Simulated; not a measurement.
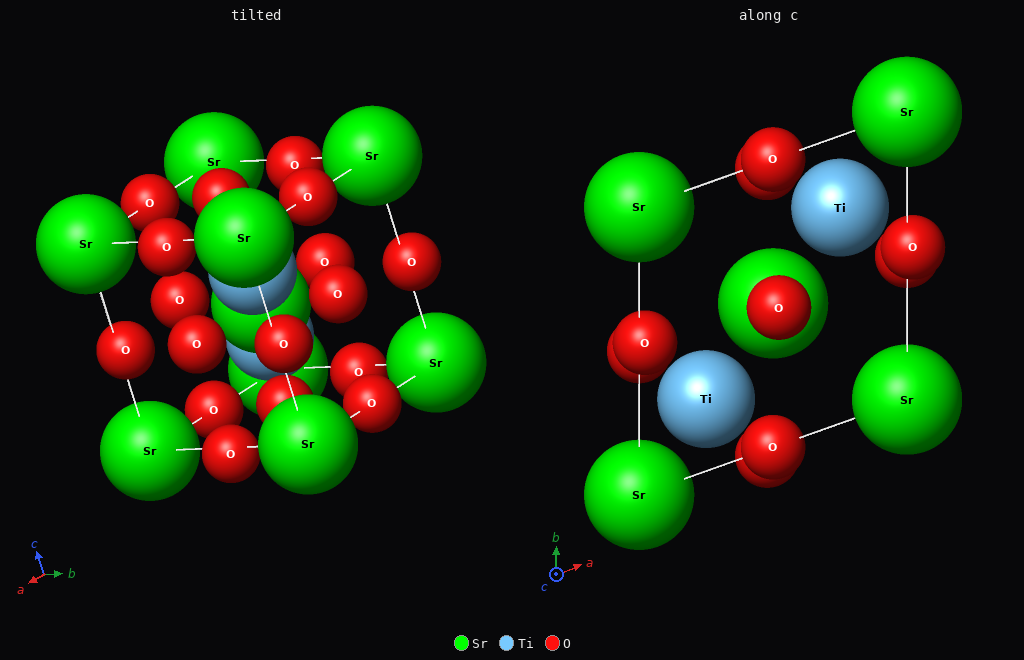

Structure drawing (spheres-only), viewed slightly off an axis and along the c axis. The edges of the unit cell are marked.

SrTiO₃, a = 5.56 Å, b = 5.59 Å, c = 5.59 Å, α = 60.71°, β = 60.22°, γ = 60.22°.

The calculation used DFT PBE, scalar-relativistic, plane waves, PAW, with a cutoff energy of 420 eV, k-points about 0.20 Å⁻¹ apart, Gaussian smearing of 0.05 eV, no spin polarisation.

**Does it come out as a metal, or with a gap?**

A semiconductor at this level, with a gap of 1.86 eV on the k-mesh (the true edges may lie between mesh points, so the gap can be somewhat smaller).

**What is the computed pressure?**

The computed pressure is -2.8 GPa (stretched: it would shrink). The stress isn't hydrostatic: its largest component is 5.2 GPa in size.

Its origin is a structure as deposited in the Crystallography Open Database. The cell was then strained or its atoms displaced on purpose. It went into a calculation with the program.

The PBE single point behind this (10 atoms in its input) took 51 s (wall time) on 2 threads of Intel Xeon at 2.5 GHz (Skylake/Cascade Lake), with a peak memory of 0.71 GiB. The host was shared, so the time is rough. The program was a development build.
